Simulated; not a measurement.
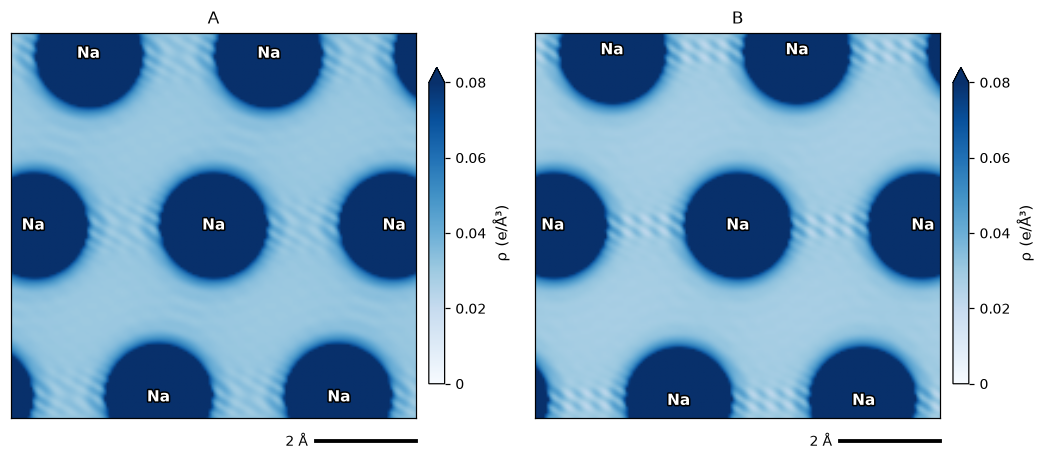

Na. The valence charge density (pseudo) of two cells that differ in size and shape, on the (11̄0) plane of each (indices in the axes of the calculation cell), at one length scale and on one colour scale; one has 35.7 and the other 38.5 Å³ an atom.

Space group I4/mmm; computed without spin polarisation.

Level of theory: DFT PBE, scalar-relativistic, plane waves, PAW.

The larger cell:

```
Na
1.0
    -2.11750    2.11750    2.14926
     2.11750   -2.11750    2.14926
     2.11750    2.11750   -2.14926
Na
1
Direct
  0.00000 0.00000 0.00000
```

The smaller cell: a = 3.595 Å, b = 3.595 Å, c = 3.595 Å, α = 110.30°, β = 110.30°, γ = 107.82°.

Question: Which is the denser cell? Describe the effect of the change.

Answer: Panel A is the smaller cell, by 7 % in volume. From the larger cell to the smaller, the shortest Na–Na contact goes from 3.69 to 3.59 Å, and the density at its midpoint from 0.03 to 0.03 e/Å³; the pressure goes from −0.3 to 0.3 GPa.

Of two timed runs behind this (PBE single point), the shorter took 5.8 s of wall time and the longer 6.7 s, on one thread of virtual AMD Turin (Zen 5). The hosts were shared, and the program was a development build.
